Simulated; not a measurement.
The structure in question:

```cif
data_structure
_symmetry_space_group_name_H-M 'F m -3 m'
_symmetry_Int_Tables_number 225
_cell_length_a 5.3599
_cell_length_b 5.3599
_cell_length_c 5.3599
_cell_angle_alpha 90.000
_cell_angle_beta 90.000
_cell_angle_gamma 90.000
_cell_volume 153.98
loop_
_atom_site_label
_atom_site_type_symbol
_atom_site_symmetry_multiplicity
_atom_site_Wyckoff_symbol
_atom_site_fract_x
_atom_site_fract_y
_atom_site_fract_z
_atom_site_occupancy
Co1 Co 4 a 0.00000 0.00000 0.00000 1
Si1 Si 8 c 0.25000 0.75000 0.75000 1
```

Question: Summarise the structure in words.

Answer: The material is CoSi2. The symmetry is that of Fm-3m (No. 225), on a face-centred cubic lattice. The arrangement is known as fluorite (CaF₂ type). Counting shared atoms by their share gives 4 Co, 8 Si, or 12 atoms. The Co atoms are each bonded to eight Si in a cubic arrangement at 2.32 Å. Si sits among four Co in a tetrahedral arrangement at 2.32 Å. The bonds build a three-dimensional framework.

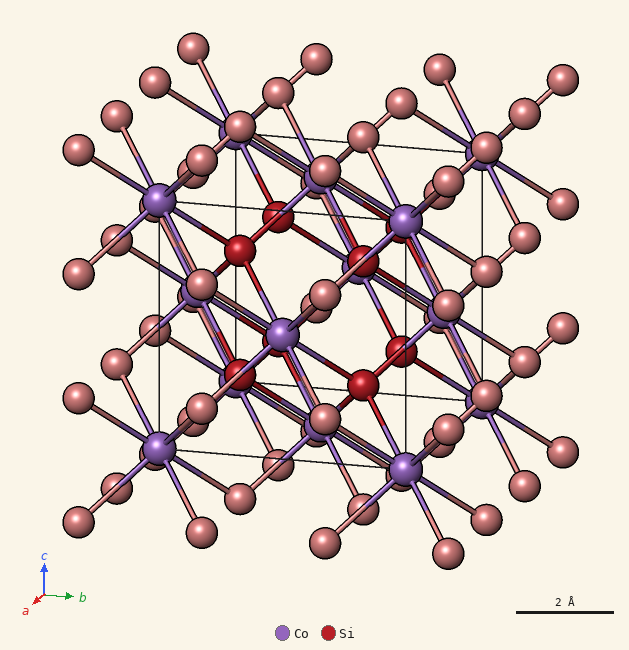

Ball-and-stick drawing of the structure, looking slightly off an axis. The wireframe shows the conventional unit cell. The first bonded neighbours in the surrounding cells are also shown, in fainter colours.

The structure was taken from a structure as deposited in the Crystallography Open Database. Earlier steps of the study may have refined or changed the cell and positions. It went into a calculation with the program.

The PBE single point behind this (3 atoms in its input) needed 2 s on one thread of Intel Xeon Platinum 8488C (Sapphire Rapids), with a peak memory of 0.4 GiB. Command: `dft run input.yaml --threads 1 --pin off --max-ram 2560MiB --backend cpu --events-out ev --progress --plain --runs-dir out`. The host was shared with other jobs. The program was a development build.
